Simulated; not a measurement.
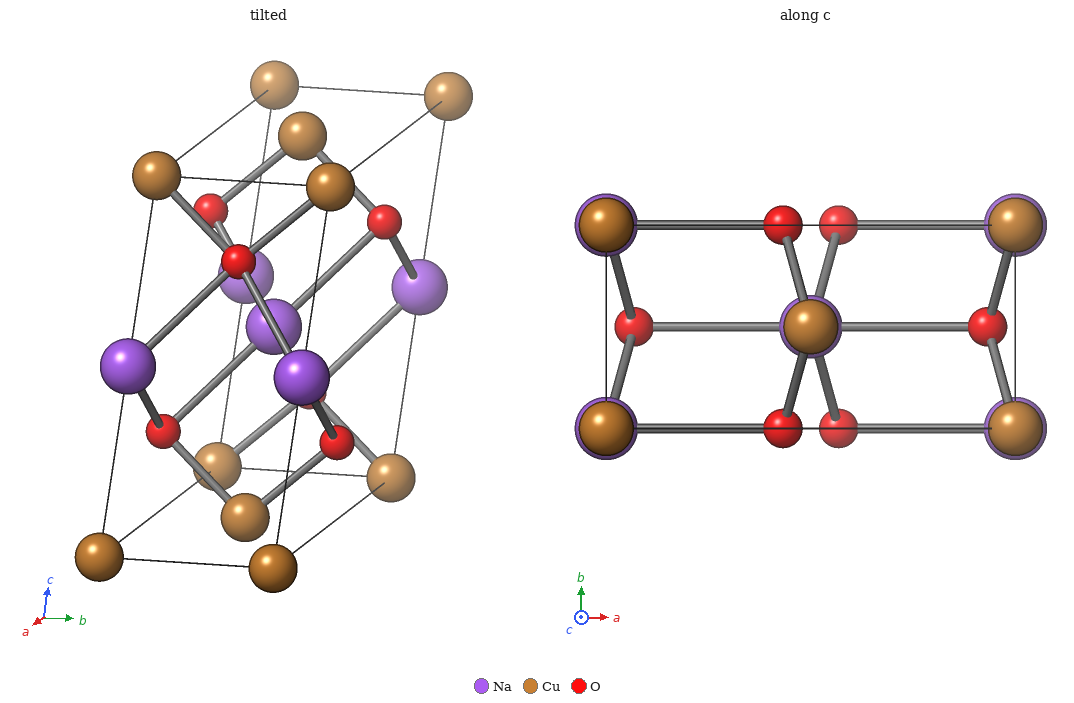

Structure drawing (ball-and-stick), viewed slightly off an axis and along the c axis. The conventional unit cell is outlined; an atom on or near a face, edge or corner is repeated at each equivalent position.

NaCuO₂, space group C2/m (No. 12), a = 6.390 Å, b = 2.729 Å, c = 6.076 Å, α = 90.00°, β = 120.77°, γ = 90.00°. Origin of the cell: a structure listed in the Materials Project. Earlier steps of the study may have refined or changed the cell and positions. A calculation with the program used it as input.

This one geometry was computed with an electronic-structure code (DFT, plane waves, PAW) at six levels of theory: LDA, PBE0, PBE, r2SCAN, HSE06 and r2SCANh. It was relaxed beforehand with r2SCAN.

**Which level gives the highest pressure at this volume, and what does that say about its equilibrium volume?**

Highest: PBE (5.7 GPa), which points to the largest equilibrium volume. Lowest, with the smallest volume: LDA (-5.0 GPa). Levels within 0.5 GPa of each other can't be told apart.

**How does the band gap change with the level of theory?**

LDA: a gap of 0.37 eV, indirect; PBE: a gap of 0.51 eV, indirect; r2SCAN: a gap of 0.86 eV, indirect; r2SCANh: a gap of 1.93 eV, indirect; HSE06: a gap of 2.52 eV, indirect; PBE0: a gap of 3.28 eV, indirect.

**Collect the results in a table.**

| level | cutoff (eV) | k-mesh of the run's cell | gap (eV) | pressure (GPa) |
| --- | --- | --- | --- | --- |
| LDA | 420 | 10×10×6 | 0.37 | -5.0 |
| PBE0 | 420 | 8×8×4 | 3.28 | -0.6 |
| PBE | 420 | 10×10×6 | 0.51 | 5.7 |
| r2SCAN | 500 | 10×10×6 | 0.86 | 0.0 |
| HSE06 | 420 | 8×8×4 | 2.52 | -0.4 |
| r2SCANh | 500 | 8×8×4 | 1.93 | -1.7 |

Gaps are taken on the k-mesh or band path of each run.

Wall time of the runs with 4 atoms in the input: LDA single point, 13 s; PBE band structure, 13 s; r2SCAN single point, 30 s; PBE0 single point, 5.5 min; HSE06 single point, 5.6 min; r2SCANh single point, 6.6 min. They ran on 2 threads of Arm Neoverse N1. Launch command: `dft run input.yaml --threads 2 --pin off --max-ram 2211MiB --backend cpu --events-out ev --progress --plain --runs-dir out`. This isn't a like-for-like benchmark. The hosts were shared, and the program was a development build.
